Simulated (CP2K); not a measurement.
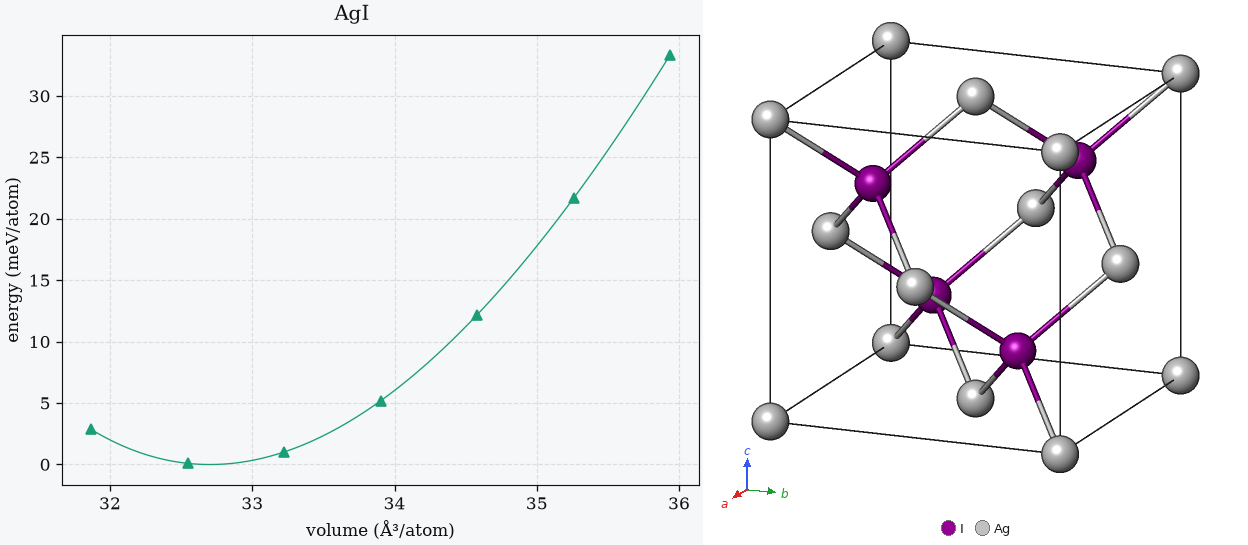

The figure shows the energy against volume for AgI, space group F-43m (No. 216). The conventional cell is drawn beside the plot.

Structure:
```
CELL_PARAMETERS angstrom
4.57710 0.00000 0.00000
2.28855 3.96389 0.00000
2.28855 1.32130 3.73719
ATOMIC_POSITIONS crystal
I 0.75000 0.75000 0.75000
Ag 0.00000 0.00000 0.00000
```

Calculation (CP2K 2026.2): DFT in Gaussian orbitals with a plane-wave density, no spin polarisation; energies at scaled volumes of the given cell, shape and fractions fixed, counted from the fit's minimum, third-order Birch-Murnaghan fit. Level: LDA.

| setting | value |
| --- | --- |
| k mesh | 7×7×7 |
| occupations | Fermi–Dirac |
| smearing width | 0.01 eV |
| potentials | GTH PADE with UZH TZVP basis |
| density cutoff | 6123 eV |
| program settings | ngrids 5, basis sets I TZVP-MOLOPT-PBE-GTH-q7, basis sets Ag TZVP-MOLOPT-PBE-GTH-q11, cutoff ry 450 Ry, rel cutoff ry 60 Ry |

From this curve and the settings, what does the calculation give for the pressure at the same points?

The pressure falls from 1.13 GPa at volume 31.87 Å³/atom to −2.99 GPa at 35.94 Å³/atom, and changes sign near 32.71 Å³/atom.

| volume (Å³/atom) | pressure (GPa) |
| --- | --- |
| 31.87 | 1.13 |
| 32.55 | 0.20 |
| 33.22 | −0.62 |
| 33.90 | −1.33 |
| 34.58 | −1.96 |
| 35.26 | −2.51 |
| 35.94 | −2.99 |

Cost: the LDA equation of state behind this (2 atoms in its input) needed 3.1 min of wall time on one thread of Arm Neoverse V1. The host was shared with other jobs, which can slow a run.
